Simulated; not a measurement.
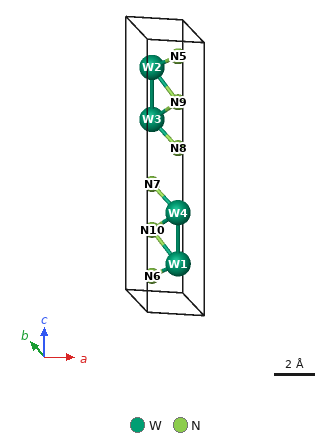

Fig. 1: The structure as given in the input (ball-and-stick view of the cell of the calculation, seen at an oblique angle; atoms are numbered from 1 in the order of the input). An atom can appear more than once, as a periodic image. Near neighbours in the periodic cell (some may lie outside the picture): W has 6 N at 2.01 to 2.23 Å and 7 W at 2.89 to 2.92 Å; N has 3 W at 2.01 to 2.06 Å; N has 6 W at 2.19 to 2.23 Å.

## Two runs on W2N3

System: W2N3 (Cm, 10 atoms in the cell).
Method of run 1: DFT PBE+D3(BJ), scalar-relativistic, plane waves, PAW, no spin polarisation.

The structure derives from a Materials Project entry. Text and figures count atoms from 1; the logs count them from 0 in places.

## Input, run 1
```yaml
crystal:
  lattice:
    - [2.8946962204, 0.0, 0.0]
    - [-1.4473481102, 2.5068804631, 0.0]
    - [0.0, 0.0, 15.3045661631]
  atoms:
    - { symbol: W, position: [0.6749619455, 0.3499238909, 0.1564580766] }
    - { symbol: W, position: [0.3333333333, 0.6666666667, 0.8453553009] }
    - { symbol: W, position: [0.3333333333, 0.6666666667, 0.6546446991] }
    - { symbol: W, position: [0.6666666667, 0.3333333333, 0.3453553009] }
    - { symbol: "N", position: [0.6666666667, 0.3333333333, 0.9182231565] }
    - { symbol: "N", position: [0.3333333333, 0.6666666667, 0.0817768435] }
    - { symbol: "N", position: [0.3333333333, 0.6666666667, 0.4182231565] }
    - { symbol: "N", position: [0.6666666667, 0.3333333333, 0.5817768435] }
    - { symbol: "N", position: [0.6666666667, 0.3333333333, 0.75] }
    - { symbol: "N", position: [0.3333333333, 0.6666666667, 0.25] }
basis:
  ecutwfc: 420
kpoints:
  mp_grid: { grid: [18, 18, 4] }
hamiltonian:
  xc: pbe
  dispersion: d3bj
scf:
  occupations: { method: gaussian, width: 0.15 }
output:
  forces: true
  stress: true
  eigenvalues: true
```

Command:
```bash
dft run input.yaml --threads 2 --pin off --max-ram 5120MiB --backend cpu --events-out ev --progress --plain --runs-dir out
```

Hardware: 2 threads of Arm Neoverse V1, 24 GiB of memory available, shared host.

## Output, shortened to warnings, some set-up lines, iterations and results (run 1)
```
Basis set: ecut = 420 eV, 2163 PW (Γ), exchange–correlation on 40×40×216 points (8 copies of the dense FFT grid, shifted against one another)
Symmetry: 2 space group operations
k-points: 353 of 1296 (time reversal used)
Initial density: superposition of atomic densities (neutral atoms: chi_scale 0, normalization atom), corrected by the library's trained network
[...]
SCF iter   1: F=—  HF=-43847.643981 eV  |F-HF|=—  |Δ(HF+E_count)|=         —  Δρ=9.45e-3  dr2=1.85e-1  ethr=1.77e-3  ⟨swp⟩=7.1  Hψ=78898  notcnv=0
SCF iter   2: F=—  HF=-43847.637607 eV  |F-HF|=—  |Δ(HF+E_count)|=   6.37e-3  Δρ=4.09e-3  dr2=2.98e-2  ethr=2.15e-4  ⟨swp⟩=2.0  Hψ=27450  notcnv=0  defer=31
SCF iter   3: F=—  HF=-43847.634495 eV  |F-HF|=—  |Δ(HF+E_count)|=   3.11e-3  Δρ=2.22e-3  dr2=7.22e-3  ethr=3.47e-5  ⟨swp⟩=2.0  Hψ=27665  notcnv=0  defer=31
SCF iter   4: F=—  HF=-43847.633217 eV  |F-HF|=—  |Δ(HF+E_count)|=   1.28e-3  Δρ=3.09e-4  dr2=1.74e-4  ethr=8.40e-6  ⟨swp⟩=2.0  Hψ=27125  notcnv=0  defer=31
SCF iter   5: F=—  HF=-43847.633212 eV  |F-HF|=—  |Δ(HF+E_count)|=   4.42e-6  Δρ=7.74e-5  dr2=8.46e-6  ethr=2.02e-7  ⟨swp⟩=2.1  Hψ=26200  notcnv=0  defer=31
SCF iter   6: F=—  HF=-43847.633283 eV  |F-HF|=—  |Δ(HF+E_count)|=   7.11e-5  Δρ=1.45e-5  dr2=2.84e-7  ethr=9.84e-9  ⟨swp⟩=2.0  Hψ=27994  notcnv=0  defer=7
SCF iter   7: F=-43847.633283 eV  HF=-43847.633283 eV  |F-HF|=8.48e-9  |Δ(HF+E_count)|=   8.96e-8  Δρ=4.67e-6  dr2=2.01e-8  ethr=1.16e-10  ⟨swp⟩=14.1  Hψ=96290  notcnv=0
SCF 1 converged in 7 iterations: F = -43847.633283 eV  dr2 = 2.01e-8
SCF converged after 7 iterations
Free energy (F): -43847.633283 eV
Harris-Foulkes:  -43847.633283 eV  (|F-HF|=8.48e-9)
Internal energy: -43847.589058 eV  (E = F + TS)
E sigma→0 (E₀):  -43847.611171 eV
Entropy (-TS):   -0.044226 eV (-4.423 meV/atom)
Fermi energy:    15.897590 eV
--- Per-component energies (eV) ---
  E_band       = -532.923007
  E_kinetic    = 2583.834966
  E_local      = -5562.450472  (includes V_loc(G=0)·N_el)
  E_nonlocal   = 272.598099
  E_hartree    = 2098.674882
  E_xc         = -1428.521691
  E_vxc        = -1413.614131  (∫ρ·V_xc dr)
  E_paw        = -35010.144467  (= ΣΔE_a)
  E_vpaw       = -610.641368  (= ΣTr[D̂ρ^β])
  E_aug_tail   = 0.000242  (compensation charges beyond the density's cutoff)
  E_ewald      = -6798.170994
  E_disp       = -3.409624  (pairwise vdW)
  E_smearing   = -0.044226  (= −TS)
  E_closure    = 0.000000  (closes the sum)
  Σ components = -43847.633283   (vs F -43847.633283, Δ=0.00e0)
--- Forces (eV/Å), atoms counted from 1 ---
  atom   1  W      0.00000000    -0.64003843    -0.88737732
  atom   2  W      0.00000000    -0.00422229     0.03097992
  atom   3  W      0.00000000     0.00570914    -0.00969401
  atom   4  W      0.00000000    -0.03773893     0.15665737
  atom   5  N      0.00000000    -0.00441100    -0.01577438
  atom   6  N      0.00000000     0.36061824     0.48030862
  atom   7  N      0.00000000     0.01239259     0.03587787
  atom   8  N      0.00000000    -0.00497531     0.00720379
  atom   9  N      0.00000000     0.00095785    -0.00500236
  atom  10  N      0.00000000     0.31171016     0.20681388
  max |Σ_I F_I| component: 6.61e-6 eV/Å
--- Stress (GPa, compression-positive) ---
       -0.184852       0.000000       0.000000
        0.000000      -0.547087       0.041270
        0.000000       0.041270       0.514815
  P = ⅓ Tr σ = -0.0724 GPa (-0.724 kbar)
```

Run 2 used a changed input.

## The two runs side by side

| quantity | run 1 | run 2 |
| --- | --- | --- |
| outcome | converged | converged |
| free energy per atom (eV) | −4384.7633 | −4384.7556 |
| energy per atom, smearing taken to zero (eV) | −4384.7611 | −4384.7534 |
| gap on the mesh (eV) | 0.00 | 0.00 |
| pressure (GPa) | −0.07 | 0.09 |
| largest force (eV/Å) | 1.094 | 2.225 |
| SCF iterations | 7 | 7 |
| irreducible k-points | 353 | 353 |
| plane waves at Γ | 2163 | 2163 |
| wall time (shared host) | 1.7 min | 1.7 min |

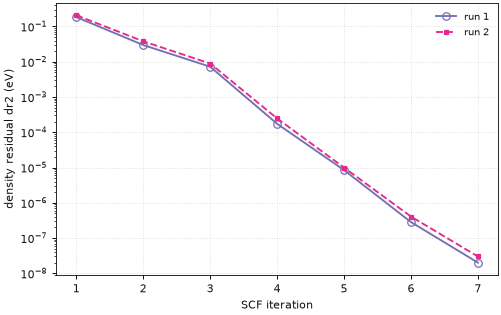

Fig. 2: Convergence of the two runs: density residual dr2 against the SCF iteration. Run 1 takes 7 iterations in all, and run 2 takes 7.

What was changed in the input?

The change (lines with − go, lines with + come):
```diff
-    - { symbol: W, position: [0.6749619455, 0.3499238909, 0.1564580766] }
+    - { symbol: W, position: [0.6832572243, 0.3665144485, 0.1582714542] }
```

With the same functional and potentials, run 2 lies 7.7 meV per atom higher. The pressure goes from −0.07 to 0.09 GPa. The largest force goes from 1.094 to 2.225 eV/Å. The number of SCF iterations is the same.

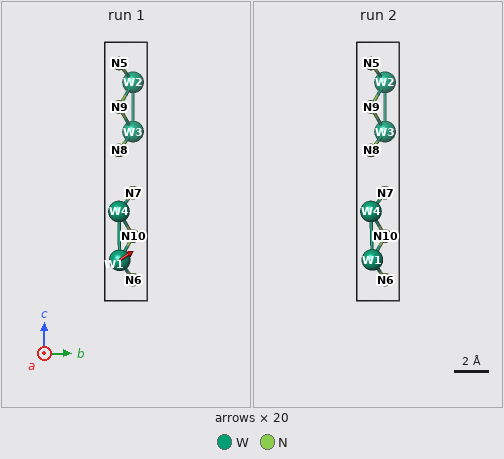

Fig. 3: The two input geometries at one scale (ball-and-stick view of the cell of the calculation, along the a axis). The red arrows on the first give the shifts of the atoms relative to the cell, magnified 20 times. The largest move is that of W1, 0.050 Å. N stays in place. The lattice vectors keep their values. Among the contacts that change: W1–N6 2.059 → 2.109 Å, W1–N10 2.185 → 2.152 Å, W1–W4 2.891 → 2.864 Å.

## Output, shortened to warnings, some set-up lines, iterations and results (run 2)
```
Basis set: ecut = 420 eV, 2163 PW (Γ), exchange–correlation on 40×40×216 points (8 copies of the dense FFT grid, shifted against one another)
Symmetry: 2 space group operations
k-points: 353 of 1296 (time reversal used)
Initial density: superposition of atomic densities (neutral atoms: chi_scale 0, normalization atom), corrected by the library's trained network
[...]
SCF iter   1: F=—  HF=-43847.569135 eV  |F-HF|=—  |Δ(HF+E_count)|=         —  Δρ=9.70e-3  dr2=2.09e-1  ethr=1.77e-3  ⟨swp⟩=7.1  Hψ=79126  notcnv=0
SCF iter   2: F=—  HF=-43847.561595 eV  |F-HF|=—  |Δ(HF+E_count)|=   7.54e-3  Δρ=4.55e-3  dr2=3.80e-2  ethr=2.43e-4  ⟨swp⟩=2.0  Hψ=27477  notcnv=0  defer=105
SCF iter   3: F=—  HF=-43847.557429 eV  |F-HF|=—  |Δ(HF+E_count)|=   4.17e-3  Δρ=2.44e-3  dr2=8.90e-3  ethr=4.41e-5  ⟨swp⟩=2.0  Hψ=27645  notcnv=0  defer=105
SCF iter   4: F=—  HF=-43847.555851 eV  |F-HF|=—  |Δ(HF+E_count)|=   1.58e-3  Δρ=3.55e-4  dr2=2.47e-4  ethr=1.03e-5  ⟨swp⟩=2.0  Hψ=27143  notcnv=0  defer=105
SCF iter   5: F=—  HF=-43847.555837 eV  |F-HF|=—  |Δ(HF+E_count)|=   1.35e-5  Δρ=8.93e-5  dr2=9.98e-6  ethr=2.87e-7  ⟨swp⟩=2.1  Hψ=26842  notcnv=0  defer=105
SCF iter   6: F=—  HF=-43847.555909 eV  |F-HF|=—  |Δ(HF+E_count)|=   7.16e-5  Δρ=1.68e-5  dr2=4.07e-7  ethr=1.16e-8  ⟨swp⟩=2.0  Hψ=28215  notcnv=0  defer=11
SCF iter   7: F=-43847.555909 eV  HF=-43847.555909 eV  |F-HF|=1.24e-8  |Δ(HF+E_count)|=   1.08e-7  Δρ=5.44e-6  dr2=3.00e-8  ethr=1.16e-10  ⟨swp⟩=14.3  Hψ=99014  notcnv=0
SCF 1 converged in 7 iterations: F = -43847.555909 eV  dr2 = 3.00e-8
SCF converged after 7 iterations
Free energy (F): -43847.555909 eV
Harris-Foulkes:  -43847.555909 eV  (|F-HF|=1.24e-8)
Internal energy: -43847.511291 eV  (E = F + TS)
E sigma→0 (E₀):  -43847.533600 eV
Entropy (-TS):   -0.044618 eV (-4.462 meV/atom)
Fermi energy:    15.879515 eV
--- Per-component energies (eV) ---
  E_band       = -533.409425
  E_kinetic    = 2583.948257
  E_local      = -5595.355366  (includes V_loc(G=0)·N_el)
  E_nonlocal   = 272.691031
  E_hartree    = 2114.816560
  E_xc         = -1428.567200
  E_vxc        = -1413.674989  (∫ρ·V_xc dr)
  E_paw        = -35010.150068  (= ΣΔE_a)
  E_vpaw       = -610.651498  (= ΣTr[D̂ρ^β])
  E_aug_tail   = 0.000253  (compensation charges beyond the density's cutoff)
  E_ewald      = -6781.485321
  E_disp       = -3.409436  (pairwise vdW)
  E_smearing   = -0.044618  (= −TS)
  E_closure    = 0.000000  (closes the sum)
  Σ components = -43847.555909   (vs F -43847.555909, Δ=0.00e0)
--- Forces (eV/Å), atoms counted from 1 ---
  atom   1  W      0.00000000    -1.28885218    -1.81323731
  atom   2  W      0.00000000    -0.00405458     0.04161152
  atom   3  W      0.00000000     0.01123928    -0.00435928
  atom   4  W      0.00000000    -0.07595345     0.30723064
  atom   5  N      0.00000000    -0.01054332    -0.01949532
  atom   6  N      0.00000000     0.67509392     0.92059213
  atom   7  N      0.00000000     0.03206526     0.07522315
  atom   8  N      0.00000000    -0.00991318     0.00620687
  atom   9  N      0.00000000     0.00231358    -0.00961026
  atom  10  N      0.00000000     0.66860523     0.49583205
  max |Σ_I F_I| component: 5.80e-6 eV/Å
--- Stress (GPa, compression-positive) ---
       -0.099072       0.000000       0.000000
        0.000000      -0.735606       0.218811
        0.000000       0.218811       1.112822
  P = ⅓ Tr σ = 0.0927 GPa (0.927 kbar)
```

For both runs: Spin–orbit coupling is left out, which matters for W.
